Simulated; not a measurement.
Geometry relaxation, with input and output: C (part 2 of 2)

The same run, continued: C (4 atoms in the cell); DFT, PBE, dispersion d3bj, plane waves, PAW, no spin polarisation; cutoff 420 eV, 9×9×4 k-mesh, Gaussian smearing of 0.1 eV. The structure derives from an entry of the Crystallography Open Database. The settings are looser than a standard set-up, so the numbers are not reference values.

Geometry of the input (Å; fractional positions):
```
2.4560  0.0000  0.0000
-1.2280  2.1270  0.0000
0.0000  0.0000  6.6960
C  0.0000  0.0000  0.7500
C  0.0000  0.0000  0.2500
C  0.3333  0.6667  0.7500
C  0.6667  0.3333  0.2500
```

The program's output, continued
```
SCF iter   1: F=—  HF=-1004.322340 eV  |F-HF|=—  |Δ(HF+E_count)|=         —  Δρ=1.02e-4  dr2=5.06e-6  ethr=4.11e-8  ⟨swp⟩=2.0  Hψ=3180  notcnv=0
preconditioner: auto → none  [metal: Δε(μ)=0.002 eV  Ē_g=15.721 eV  σ=0.100 eV  W_gap=0.01  n_scr=4 (ndim 8)  ℏωp=25.0 eV  f_vac=0.000  D(μ)=0.69/eV (n_scr^D=4)]
SCF iter   2: F=—  HF=-1004.322342 eV  |F-HF|=—  |Δ(HF+E_count)|=   2.40e-6  Δρ=3.48e-5  dr2=5.43e-7  ethr=3.16e-8  ⟨swp⟩=2.7  Hψ=710  notcnv=0
iter 3 did not close the SCF: its close was put off for the readings that it lacked (scf_convergence_deferred on its scf_iter line)
SCF iter   3: F=-1004.322342 eV  HF=-1004.322342 eV  |F-HF|=5.93e-9  |Δ(HF+E_count)|=   1.22e-7  Δρ=6.63e-6  dr2=6.47e-9  ethr=3.40e-9  ⟨swp⟩=2.4  Hψ=743  notcnv=0
iter 4 did not close the SCF: its close was put off for the readings that it lacked (scf_convergence_deferred on its scf_iter line)
SCF iter   4: F=-1004.322342 eV  HF=-1004.322342 eV  |F-HF|=5.68e-13  |Δ(HF+E_count)|=   6.40e-9  Δρ=2.83e-7  dr2=1.86e-11  ethr=4.04e-11  ⟨swp⟩=2.6  Hψ=727  notcnv=0
iter 5 did not close the SCF: its close was put off for the readings that it lacked (scf_convergence_deferred on its scf_iter line)
SCF iter   5: F=-1004.322342 eV  HF=-1004.322342 eV  |F-HF|=5.68e-13  |Δ(HF+E_count)|=  1.08e-11  Δρ=6.15e-8  dr2=7.22e-13  ethr=1.00e-12  ⟨swp⟩=1.2  Hψ=449  notcnv=0
iter 6 did not close the SCF: its close was put off for the readings that it lacked (scf_convergence_deferred on its scf_iter line)
SCF iter   6: F=-1004.322342 eV  HF=-1004.322342 eV  |F-HF|=2.27e-13  |Δ(HF+E_count)|=  1.14e-12  Δρ=1.70e-8  dr2=6.31e-14  ethr=1.00e-12  ⟨swp⟩=1.0  Hψ=432  notcnv=0
SCF iter   7: F=-1004.322342 eV  HF=-1004.322342 eV  |F-HF|=2.27e-13  |Δ(HF+E_count)|=  1.14e-13  Δρ=4.26e-9  dr2=4.16e-15  ethr=1.00e-12  ⟨swp⟩=3.8  Hψ=1699  notcnv=0
SCF 5 converged in 7 iterations: F = -1004.322342 eV  dr2 = 4.16e-15
relax step   5: F+E_penalty+E_count = -1004.32234212 eV  Δ(F+E_penalty+E_count) = +8.674e-5 eV  max|allowed force component| = 4.903e-16 eV/Å  Δτ_max = 0.0000 Å  P = +0.002 GPa  Ω = 35.270 Å³  energy of the carried Pulay correction = -8.937e-5 eV  (7 SCF iters, accepted)
iter 1 solved again at ethr=1.34e-7 eV; its pass at ethr=3.10e-3 eV (dr2=2.15e-5 eV) is discarded
SCF iter   1: F=—  HF=-1004.322419 eV  |F-HF|=—  |Δ(HF+E_count)|=         —  Δρ=5.30e-6  dr2=1.27e-9  ethr=1.34e-7  ⟨swp⟩=3.6  Hψ=3639  notcnv=0
eigensolver tolerance schedule: the retry pair's looser diagonalisation over-reported the residual by 16873.27 of it (diagonalisation noise at 2.70 of the residual, at the tolerance the schedule requests for it); recorded, not acted on — ethr = c·dr2/N_el stays at c = 1.0e-1
preconditioner: auto → none  [metal: Δε(μ)=0.002 eV  Ē_g=15.722 eV  σ=0.100 eV  W_gap=0.01  n_scr=4 (ndim 8)  ℏωp=25.0 eV  f_vac=0.000  D(μ)=0.69/eV (n_scr^D=4)]
SCF iter   2: F=—  HF=-1004.322425 eV  |F-HF|=—  |Δ(HF+E_count)|=   6.05e-6  Δρ=2.60e-6  dr2=2.92e-10  ethr=7.95e-12  ⟨swp⟩=3.1  Hψ=930  notcnv=0
iter 3 did not close the SCF: its close was put off for the readings that it lacked (scf_convergence_deferred on its scf_iter line)
SCF iter   3: F=-1004.322425 eV  HF=-1004.322425 eV  |F-HF|=6.59e-12  |Δ(HF+E_count)|=   3.61e-9  Δρ=2.53e-7  dr2=1.10e-11  ethr=1.82e-12  ⟨swp⟩=2.1  Hψ=722  notcnv=0
iter 4 did not close the SCF: its close was put off for the readings that it lacked (scf_convergence_deferred on its scf_iter line)
SCF iter   4: F=-1004.322425 eV  HF=-1004.322425 eV  |F-HF|=1.82e-12  |Δ(HF+E_count)|=  8.19e-12  Δρ=8.89e-8  dr2=9.24e-13  ethr=1.00e-12  ⟨swp⟩=1.0  Hψ=432  notcnv=0
iter 5 did not close the SCF: its close was put off for the readings that it lacked (scf_convergence_deferred on its scf_iter line)
SCF iter   5: F=-1004.322425 eV  HF=-1004.322425 eV  |F-HF|=0.00e0  |Δ(HF+E_count)|=  1.59e-12  Δρ=5.25e-9  dr2=2.96e-15  ethr=1.00e-12  ⟨swp⟩=1.0  Hψ=432  notcnv=0
iter 6 did not close the SCF: its close was put off for the readings that it lacked (scf_convergence_deferred on its scf_iter line)
SCF iter   6: F=-1004.322425 eV  HF=-1004.322425 eV  |F-HF|=3.41e-13  |Δ(HF+E_count)|=  2.27e-13  Δρ=3.22e-9  dr2=2.07e-15  ethr=1.00e-12  ⟨swp⟩=1.0  Hψ=432  notcnv=0
SCF iter   7: F=-1004.322425 eV  HF=-1004.322425 eV  |F-HF|=1.14e-13  |Δ(HF+E_count)|=  2.27e-13  Δρ=8.66e-10  dr2=1.01e-16  ethr=1.00e-12  ⟨swp⟩=2.3  Hψ=1318  notcnv=0
SCF 6 converged in 7 iterations: F = -1004.322425 eV  dr2 = 1.01e-16
relax step   6: F+E_penalty+E_count = -1004.32242536 eV  Δ(F+E_penalty+E_count) = -8.324e-5 eV  max|allowed force component| = 3.793e-16 eV/Å  Δτ_max = 0.0000 Å  P = +0.004 GPa  Ω = 35.270 Å³  stress off target by 6.62e-3 GPa  SCF on the basis re-selected at this cell (its energy is not comparable with the rows above)  (7 SCF iters)
```

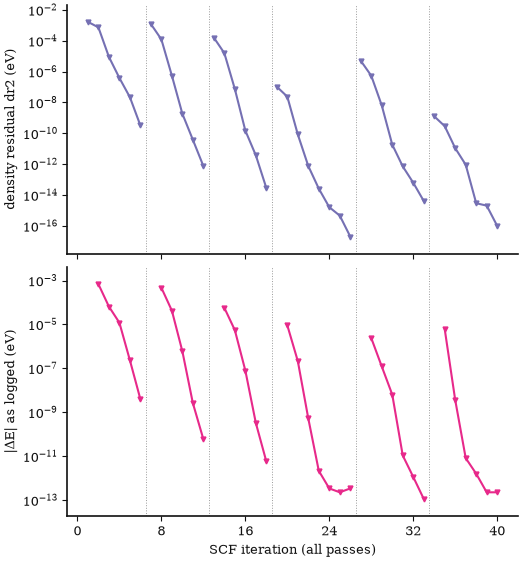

**Figure 1.** Convergence of the self-consistent field: density residual dr2 and size of the energy change against the SCF iteration. The dotted lines part the SCF passes of the relaxation: geometry steps, rejected trials and re-solves on a re-selected basis. The 6 passes take 6 to 8 iterations each, 40 in all.

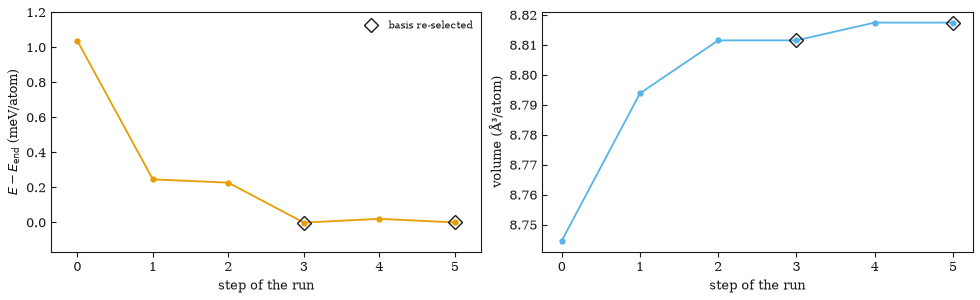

**Figure 2.** Progress of the relaxation, step by step (the first geometry is step 0 here and step 1 in the log). No atom moves by more than 0.005 Å relative to the cell. The volume changes by +0.8 %, with a = b 2.456 → 2.465 Å (+0.4 %), c 6.696 → 6.701 Å (+0.1 %). Among the contacts that change: C1–C3 1.418 → 1.423 Å. The space group stays P6_3/mmc (No. 194). The energy falls by 1.0 meV per atom in 3 geometry steps. All forces vanish by symmetry, so only the cell relaxes. Pressure: 3.37 GPa at the start and 0.00 GPa at the end. The energy change given includes the shifts at the re-selections in mid-walk, which come without any move. A last SCF at the same geometry on a re-selected plane-wave basis shifts the energy by next to nothing (0.0 meV per atom). (Atoms are counted from 1 in the order of the input.)

```
basis re-selected at this cell: Δ(F+E_penalty+E_count) = -8.324e-5 eV, ΔP = +0.002 GPa vs the last step (what re-selecting the basis moved, of the pressure what is left beyond the Pulay correction that the steps carried, after the strain that the cell walked since its last selection, with what the two solves' SCF thresholds leave and, on support functions, any second-order correction that the steps lacked; it is no measure of the basis error at this ecutwfc). This SCF's stress stands 6.62e-3 GPa from its target on what of the cell is left free (relax.cell.stress_tol is 5.00e-2 GPa) and its largest allowed force component is 3.79e-16 eV/Å (relax.f_tol is 5.00e-3 eV/Å): within both
SCF converged after 7 iterations
Free energy (F): -1004.322425 eV
Harris-Foulkes:  -1004.322425 eV  (|F-HF|=1.14e-13)
Internal energy: -1004.318982 eV  (E = F + TS)
E sigma→0 (E₀):  -1004.320704 eV
Entropy (-TS):   -0.003443 eV (-0.861 meV/atom)
Fermi energy:    6.986679 eV
--- Per-component energies (eV) ---
  E_band       = -34.082551
  E_kinetic    = 363.777169
  E_local      = -609.517578  (includes V_loc(G=0)·N_el)
  E_nonlocal   = 109.217614
  E_hartree    = 183.742650
  E_xc         = -192.073469
  E_vxc        = -237.828951  (∫ρ·V_xc dr)
  E_paw        = -397.377850  (= ΣΔE_a)
  E_vpaw       = -27.216136  (= ΣTr[D̂ρ^β])
  E_aug_tail   = 0.000030  (compensation charges beyond the density's cutoff)
  E_ewald      = -461.461134
  E_disp       = -0.626414  (pairwise vdW)
  E_smearing   = -0.003443  (= −TS)
  E_closure    = -0.000000  (closes the sum)
  Σ components = -1004.322425   (vs F -1004.322425, Δ=0.00e0)
--- Forces (eV/Å), atoms counted from 1 ---
  atom   1  C      0.00000000    -0.00000000     0.00000000
  atom   2  C      0.00000000     0.00000000    -0.00000000
  atom   3  C     -0.00000000     0.00000000    -0.00000000
  atom   4  C      0.00000000    -0.00000000     0.00000000
  max |Σ_I F_I| component: 1.85e-16 eV/Å
--- Stress (GPa, compression-positive) ---
        0.002575       0.000000       0.000000
        0.000000       0.002575       0.000000
        0.000000       0.000000       0.006617
  P = ⅓ Tr σ = 0.0039 GPa (0.039 kbar)
--- Band table (eV; the first three rows and the last of 36) ---
  k-point 0: bands = ["-12.6590", "-12.3557", "-1.5278", "0.4517", "3.9726", "3.9726", "3.9907", "3.9907", "11.2934", "15.3323", "15.3323", "15.3831"]
  k-point 1: bands = ["-12.6170", "-12.4027", "-1.2801", "0.1042", "3.9754", "3.9754", "3.9881", "3.9881", "12.0402", "15.3399", "15.3399", "15.3756"]
  k-point 2: bands = ["-12.5125", "-12.5125", "-0.6354", "-0.6354", "3.9813", "3.9813", "3.9813", "3.9813", "13.9400", "13.9400", "15.3564", "15.3564"]
  k-point 35: bands = ["-5.5878", "-5.5878", "-5.5815", "-5.5815", "-3.5519", "-3.5519", "6.9850", "6.9850", "7.0038", "7.0038", "17.1631", "17.1631"]
--- Relaxed structure (4 steps of the walk, 4 accepted, 2 SCFs on fresh bases) ---
  F+E_penalty+E_count = -1004.32242536 eV   max|allowed force component| = 3.793e-16 eV/Å   (the final SCF, on the basis selected at the relaxed cell)
  cell:  # Å, volume = 35.2699 Å³
    - [2.4652393581304595, 4.923554267137068e-33, -1.506595552979519e-35]
    - [-1.2326196790652297, 2.1349599105502213, -2.017439056548158e-33]
    - [1.0104594056976997e-33, -6.37493088472695e-33, 6.701247891088964]
  atoms:
    - { symbol: C, position: [-1.9885385762099993e-32, -9.65851180743466e-33, 0.7500000000000001] }
    - { symbol: C, position: [1.1232042866654534e-32, 1.1590214168921589e-32, 0.25] }
    - { symbol: C, position: [0.3333333333333333, 0.6666666666666667, 0.7500000000000001] }
    - { symbol: C, position: [0.6666666666666667, 0.3333333333333333, 0.25] }
```

Trajectory as extended XYZ (Å, eV, eV/Å), 6 frames, from step=1 to step=6
```
4
Lattice="2.4560 0.0000 0.0000 -1.2280 2.1270 0.0000 0.0000 0.0000 6.6960" Properties=species:S:1:pos:R:3:forces:R:3 step=1 energy=-1004.31828 pressure_GPa=3.37
C     0.0000    0.0000    5.0220    0.0000   0.0000   0.0000
C     0.0000    0.0000    1.6740    0.0000   0.0000   0.0000
C     0.0000    1.4180    5.0220    0.0000   0.0000   0.0000
C     1.2280    0.7090    1.6740    0.0000   0.0000   0.0000
4
Lattice="2.4627 0.0000 0.0000 -1.2313 2.1327 0.0000 0.0000 0.0000 6.6973" Properties=species:S:1:pos:R:3:forces:R:3 step=2 energy=-1004.32144 pressure_GPa=0.90
C     0.0000    0.0000    5.0230    0.0000   0.0000   0.0000
C     0.0000    0.0000    1.6743    0.0000   0.0000   0.0000
C     0.0000    1.4218    5.0230    0.0000   0.0000   0.0000
C     1.2313    0.7109    1.6743    0.0000   0.0000   0.0000
4
Lattice="2.4651 0.0000 0.0000 -1.2326 2.1349 0.0000 0.0000 0.0000 6.6974" Properties=species:S:1:pos:R:3:forces:R:3 step=3 energy=-1004.32152 pressure_GPa=0.01
C     0.0000    0.0000    5.0231    0.0000   0.0000   0.0000
C     0.0000    0.0000    1.6744    0.0000   0.0000   0.0000
C     0.0000    1.4232    5.0231    0.0000   0.0000   0.0000
C     1.2326    0.7116    1.6744    0.0000   0.0000   0.0000
4
Lattice="2.4651 0.0000 0.0000 -1.2326 2.1349 0.0000 0.0000 0.0000 6.6974" Properties=species:S:1:pos:R:3:forces:R:3 step=4 energy=-1004.32243 pressure_GPa=0.05
C     0.0000    0.0000    5.0231    0.0000   0.0000   0.0000
C     0.0000    0.0000    1.6744    0.0000   0.0000   0.0000
C     0.0000    1.4232    5.0231    0.0000   0.0000   0.0000
C     1.2326    0.7116    1.6744    0.0000   0.0000   0.0000
4
Lattice="2.4652 0.0000 0.0000 -1.2326 2.1350 0.0000 0.0000 0.0000 6.7012" Properties=species:S:1:pos:R:3:forces:R:3 step=5 energy=-1004.32234 pressure_GPa=0.00
C     0.0000    0.0000    5.0259    0.0000   0.0000   0.0000
C     0.0000    0.0000    1.6753    0.0000   0.0000   0.0000
C     0.0000    1.4233    5.0259    0.0000   0.0000   0.0000
C     1.2326    0.7117    1.6753    0.0000   0.0000   0.0000
4
Lattice="2.4652 0.0000 0.0000 -1.2326 2.1350 0.0000 0.0000 0.0000 6.7012" Properties=species:S:1:pos:R:3:forces:R:3 step=6 energy=-1004.32242 pressure_GPa=0.00
C     0.0000    0.0000    5.0259    0.0000   0.0000   0.0000
C     0.0000    0.0000    1.6753    0.0000   0.0000   0.0000
C     0.0000    1.4233    5.0259    0.0000   0.0000   0.0000
C     1.2326    0.7117    1.6753    0.0000   0.0000   0.0000
```

Cost: a run of the PBE+D3(BJ) cell relaxation behind this (4 atoms in its input) needed 7.4 s of wall time on one thread of Intel Xeon Platinum 8375C (Ice Lake), with a peak memory of 0.37 GiB. The command was `dft run input.yaml --threads 1 --pin off --max-ram 2560MiB --backend cpu --events-out ev --progress --plain --runs-dir out`. The host was shared, so the time is rough. The program was a development build.
